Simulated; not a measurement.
## GaP: one change and its effect

System: GaP (F-43m, 2 atoms in the cell).
Method of run A: DFT, r2SCAN, plane waves, PAW, no spin polarisation.

The structure derives from an entry of the Crystallography Open Database. The geometry comes from this level: PBE. Text and figures count atoms from 1; the logs count them from 0 in places.

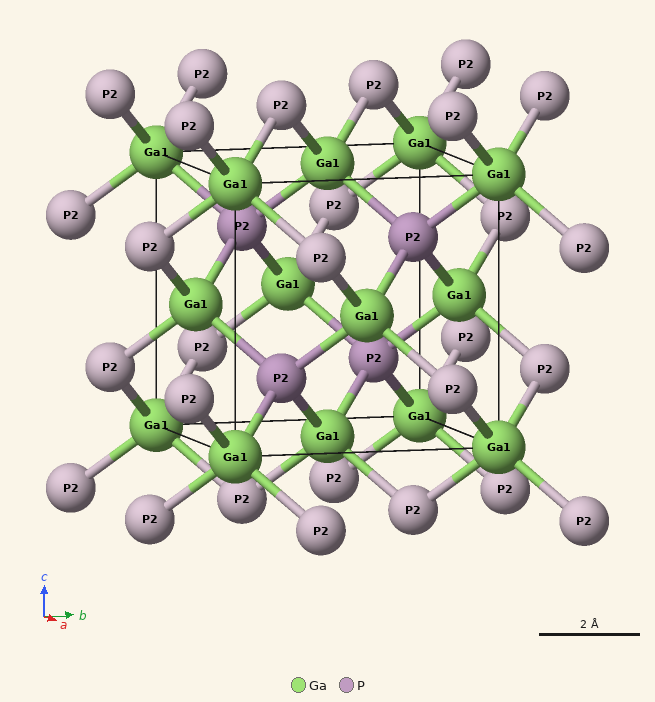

Figure 1. The input geometry (ball-and-stick view of the cell 4 times as large as that of the calculation, set on its symmetry axes, seen slightly off an axis; neighbours outside the cell are drawn fainter; atoms are numbered from 1 in the order of the input). Near neighbours in the crystal (not all of them lie inside the picture): Ga has 4 P at 2.38 Å; P has 4 Ga at 2.38 Å.

### The input, run A
```yaml
crystal:
  lattice:
    - [0.0, 2.7525368039, 2.7525368039]
    - [2.7525368039, 0.0, 2.7525368039]
    - [2.7525368039, 2.7525368039, 0.0]
  atoms:
    - { symbol: Ga, position: [0.0, 0.0, 0.0] }
    - { symbol: P, position: [0.25, 0.25, 0.25] }
kpoints:
  mp_grid: { grid: [8, 8, 8] }
hamiltonian:
  xc: r2scan
scf:
  occupations: { method: fermi_dirac, width: 0.02 }
relax:
  f_tol: 0.005
  cell: {}
```

Launched with:
```bash
dft run input.yaml --threads 2 --pin off --max-ram 2211MiB --backend cpu --events-out ev --progress --plain --runs-dir out
```

Hardware: 2 threads of an Arm (aarch64) CPU, shared host.

### Output, shortened to warnings, some set-up lines, iterations and results (run A)
```
Basis set: ecut = 500 eV, 1067 PW (Γ), exchange–correlation on 120×120×120 points (64 copies of the dense FFT grid, shifted against one another)
Symmetry: 24 space group operations
k-points: 29 of 512 (time reversal used)
Initial density: superposition of atomic densities (neutral atoms: chi_scale 0, normalization atom), corrected by the library's trained network
[...]
SCF iter   1: F=—  HF=-4550.465887 eV  |F-HF|=—  |Δ(HF+E_count)|=         —  Δρ=8.71e-3  dr2=1.85e-2  dr2_τ=6.51e-3  ethr=1.77e-3  ⟨swp⟩=6.2  Hψ=2539  notcnv=0
SCF iter   2: F=—  HF=-4550.474733 eV  |F-HF|=—  |Δ(HF+E_count)|=   8.85e-3  Δρ=2.26e-3  dr2=3.08e-3  dr2_τ=9.50e-5  ethr=1.03e-4  ⟨swp⟩=2.9  Hψ=1071  notcnv=0
SCF iter   3: F=—  HF=-4550.473278 eV  |F-HF|=—  |Δ(HF+E_count)|=   1.46e-3  Δρ=1.73e-3  dr2=5.38e-4  dr2_τ=7.47e-6  ethr=1.71e-5  ⟨swp⟩=2.0  Hψ=755  notcnv=0
SCF iter   4: F=—  HF=-4550.473500 eV  |F-HF|=—  |Δ(HF+E_count)|=   2.22e-4  Δρ=2.13e-4  dr2=3.31e-5  dr2_τ=3.87e-7  ethr=2.99e-6  ⟨swp⟩=3.0  Hψ=696  notcnv=0
SCF iter   5: F=—  HF=-4550.473488 eV  |F-HF|=—  |Δ(HF+E_count)|=   1.19e-5  Δρ=7.12e-5  dr2=1.64e-6  dr2_τ=2.49e-8  ethr=1.84e-7  ⟨swp⟩=2.0  Hψ=469  notcnv=0
[... 21 lines ...]
SCF iter   4: F=—  HF=-4550.482854 eV  |F-HF|=—  |Δ(HF+E_count)|=   9.83e-9  Δρ=1.61e-6  dr2=4.99e-10  dr2_τ=1.43e-11  ethr=9.45e-11  ⟨swp⟩=2.0  Hψ=641  notcnv=0
SCF iter   5: F=—  HF=-4550.482854 eV  |F-HF|=—  |Δ(HF+E_count)|=  2.23e-10  Δρ=6.24e-7  dr2=9.87e-11  dr2_τ=1.91e-12  ethr=2.77e-12  ⟨swp⟩=2.0  Hψ=637  notcnv=0
SCF iter   6: F=-4550.482854 eV  HF=-4550.482854 eV  |F-HF|=1.82e-12  |Δ(HF+E_count)|=  9.09e-12  Δρ=3.92e-8  dr2=4.75e-13  dr2_τ=4.96e-14  ethr=1.00e-12  ⟨swp⟩=6.1  Hψ=1612  …
SCF 4 converged in 6 iterations: F = -4550.482854 eV  dr2 = 4.75e-13
relax step   4: F+E_penalty+E_count = -4550.48285427 eV  Δ(F+E_penalty+E_count) = +3.112e-4 eV  max|allowed force component| = 3.238e-17 eV/Å  Δτ_max = 0.0000 Å  P = +0.027 …
basis re-selected at this cell: Δ(F+E_penalty+E_count) = +3.112e-4 eV, ΔP = -0.005 GPa vs the last step (what re-selecting the basis moved, of the pressure what is left beyond the Pulay correction that the steps carried, after the strain that the cell walked since its last selection, with what the …
SCF converged after 6 iterations
Free energy (F): -4550.482854 eV
Harris-Foulkes:  -4550.482854 eV  (|F-HF|=1.82e-12)
Internal energy: -4550.482854 eV  (E = F + TS)
E sigma→0 (E₀):  -4550.482854 eV
Fermi energy:    7.835671 eV
--- Per-component energies (eV) ---
  E_band       = -67.659987
  E_kinetic    = 185.476153
  E_local      = -2202.815700  (includes V_loc(G=0)·N_el)
  E_nonlocal   = 460.450691
  E_hartree    = 1020.530843
  E_xc         = -120.987324
  E_vxc        = -124.830551  (∫ρ·V_xc dr)
  E_paw        = -2579.825773  (= ΣΔE_a)
  E_vpaw       = -433.017621  (= ΣTr[D̂ρ^β])
  E_aug_tail   = -0.000042  (compensation charges beyond the density's cutoff)
  E_vtau       = 6.015389  (kinetic-family band-sum trace: ∫τ·v_τ [+ j·A + Jᵃ·Aᵃ] dr)
  E_ewald      = -1312.567790
  E_core_change = -0.743912  (= ΣΔE_core)
  E_smearing   = -0.000000  (= −TS)
  E_closure    = 0.000000  (closes the sum)
  Σ components = -4550.482854   (vs F -4550.482854, Δ=0.00e0)
--- Forces (eV/Å), atoms counted from 1 ---
  atom   1  Ga     0.00000000     0.00000000    -0.00000000
  atom   2  P     -0.00000000    -0.00000000     0.00000000
  max |Σ_I F_I| component: 2.78e-17 eV/Å
--- Stress (GPa, compression-positive) ---
        0.027488      -0.000000      -0.000000
       -0.000000       0.027488       0.000000
       -0.000000       0.000000       0.027488
  P = ⅓ Tr σ = 0.0275 GPa (0.275 kbar)
--- Relaxed structure (3 steps of the walk, 3 accepted, 1 SCFs on fresh bases) ---
  F+E_penalty+E_count = -4550.48285427 eV   max|allowed force component| = 3.238e-17 eV/Å   (the final SCF, on the basis selected at the relaxed cell)
  cell:  # Å, volume = 40.4879 Å³
    - [-1.1209818472370299e-33, 2.725410192883851, 2.725410192883851]
    - [2.725410192883851, 2.8024546180925743e-33, 2.725410192883851]
    - [2.725410192883851, 2.725410192883851, 3.719621584013781e-33]
  atoms:
    - { symbol: Ga, position: [-7.638312118638308e-34, 6.472157596708795e-34, 6.588773048901746e-34] }
    - { symbol: P, position: [0.25, 0.25, 0.25] }
```

Run B used a changed input.

### The two runs side by side

```tsv
quantity	run A	run B
outcome	converged	converged
free energy per atom (eV)	−2275.2414	−2242.0274
pressure (GPa)	0.03	0.00
volume per atom (Å³)	20.24	20.11
largest force (eV/Å)	0.000	0.000
SCF iterations	23	24
irreducible k-points	29	29
wall time (shared host)	6.4 s	3.6 s
```

What was changed in the input?

The change (lines with − go, lines with + come):
```diff
-  xc: r2scan
+  xc: pbesol
```

The total energies belong to different methods, so their difference says nothing on which is more stable or more accurate. The volume per atom goes from 20.24 to 20.11 Å³. The functional changes from r2SCAN to PBEsol. The SCF takes 24 iterations over all geometry steps against 23. The default cutoff goes from 500 to 420 eV with the change.

### Output, shortened to warnings, some set-up lines, iterations and results (run B)
```
Basis set: ecut = 420 eV, 869 PW (Γ), exchange–correlation on 54×54×54 points (8 copies of the dense FFT grid, shifted against one another)
Symmetry: 24 space group operations
k-points: 29 of 512 (time reversal used)
Initial density: superposition of atomic densities (neutral atoms: chi_scale 0, normalization atom), corrected by the library's trained network
[...]
SCF iter   1: F=—  HF=-4484.045917 eV  |F-HF|=—  |Δ(HF+E_count)|=         —  Δρ=4.41e-3  dr2=1.37e-2  ethr=1.77e-3  ⟨swp⟩=6.7  Hψ=2572  notcnv=0
SCF iter   2: F=—  HF=-4484.041104 eV  |F-HF|=—  |Δ(HF+E_count)|=   4.81e-3  Δρ=1.63e-3  dr2=9.74e-4  ethr=7.59e-5  ⟨swp⟩=3.0  Hψ=851  notcnv=0
SCF iter   3: F=—  HF=-4484.040963 eV  |F-HF|=—  |Δ(HF+E_count)|=   1.41e-4  Δρ=5.13e-4  dr2=1.28e-4  ethr=5.41e-6  ⟨swp⟩=2.0  Hψ=754  notcnv=0
SCF iter   4: F=—  HF=-4484.040944 eV  |F-HF|=—  |Δ(HF+E_count)|=   1.91e-5  Δρ=2.47e-4  dr2=1.88e-5  ethr=7.09e-7  ⟨swp⟩=2.0  Hψ=638  notcnv=0
SCF iter   5: F=—  HF=-4484.040954 eV  |F-HF|=—  |Δ(HF+E_count)|=   1.05e-5  Δρ=3.74e-5  dr2=3.39e-7  ethr=1.04e-7  ⟨swp⟩=2.0  Hψ=475  notcnv=0
[... 24 lines ...]
SCF iter   3: F=—  HF=-4484.054763 eV  |F-HF|=—  |Δ(HF+E_count)|=   5.84e-8  Δρ=6.74e-6  dr2=1.61e-8  ethr=7.94e-10  ⟨swp⟩=2.0  Hψ=655  notcnv=0
SCF iter   4: F=—  HF=-4484.054763 eV  |F-HF|=—  |Δ(HF+E_count)|=   1.44e-8  Δρ=1.33e-6  dr2=3.23e-10  ethr=8.95e-11  ⟨swp⟩=2.0  Hψ=641  notcnv=0
SCF iter   5: F=-4484.054763 eV  HF=-4484.054763 eV  |F-HF|=1.46e-11  |Δ(HF+E_count)|=  1.55e-10  Δρ=3.48e-7  dr2=1.87e-11  ethr=1.00e-12  ⟨swp⟩=4.3  Hψ=1861  notcnv=0
SCF 5 converged in 5 iterations: F = -4484.054763 eV  dr2 = 1.87e-11
relax step   5: F+E_penalty+E_count = -4484.05476279 eV  Δ(F+E_penalty+E_count) = +3.435e-4 eV  max|allowed force component| = 4.163e-17 eV/Å  Δτ_max = 0.0000 Å  P = -0.004 …
basis re-selected at this cell: Δ(F+E_penalty+E_count) = +3.435e-4 eV, ΔP = -0.003 GPa vs the last step (what re-selecting the basis moved, of the pressure what is left beyond the Pulay correction that the steps carried, after the strain that the cell walked since its last selection, with what the …
SCF converged after 5 iterations
Free energy (F): -4484.054763 eV
Harris-Foulkes:  -4484.054763 eV  (|F-HF|=1.46e-11)
Internal energy: -4484.054763 eV  (E = F + TS)
E sigma→0 (E₀):  -4484.054763 eV
Fermi energy:    7.820588 eV
--- Per-component energies (eV) ---
  E_band       = -59.101688
  E_kinetic    = 186.295756
  E_local      = -2197.347996  (includes V_loc(G=0)·N_el)
  E_nonlocal   = 460.094807
  E_hartree    = 1014.913298
  E_xc         = -129.759799
  E_vxc        = -119.125514  (∫ρ·V_xc dr)
  E_paw        = -2503.634840  (= ΣΔE_a)
  E_vpaw       = -418.845171  (= ΣTr[D̂ρ^β])
  E_aug_tail   = -0.000101  (compensation charges beyond the density's cutoff)
  E_ewald      = -1315.524961
  E_core_change = 0.909074  (= ΣΔE_core)
  E_smearing   = -0.000000  (= −TS)
  E_closure    = -0.000000  (closes the sum)
  Σ components = -4484.054763   (vs F -4484.054763, Δ=0.00e0)
--- Forces (eV/Å), atoms counted from 1 ---
  atom   1  Ga    -0.00000000     0.00000000    -0.00000000
  atom   2  P     -0.00000000    -0.00000000     0.00000000
  max |Σ_I F_I| component: 1.02e-16 eV/Å
--- Stress (GPa, compression-positive) ---
       -0.004448      -0.000000      -0.000000
       -0.000000      -0.004448       0.000000
       -0.000000       0.000000      -0.004448
  P = ⅓ Tr σ = -0.0044 GPa (-0.044 kbar)
--- Relaxed structure (4 steps of the walk, 4 accepted, 1 SCFs on fresh bases) ---
  F+E_penalty+E_count = -4484.05476279 eV   max|allowed force component| = 4.163e-17 eV/Å   (the final SCF, on the basis selected at the relaxed cell)
  cell:  # Å, volume = 40.2155 Å³
    - [-5.73229353700754e-34, 2.7192837374097487, 2.7192837374097487]
    - [2.7192837374097487, 2.4075632855431665e-33, 2.7192837374097487]
    - [2.7192837374097487, 2.7192837374097487, 2.5222091562833177e-33]
  atoms:
    - { symbol: Ga, position: [-1.163239135624689e-33, 1.1457468177957462e-33, 1.0233005929931474e-33] }
    - { symbol: P, position: [0.25, 0.25, 0.25] }
```
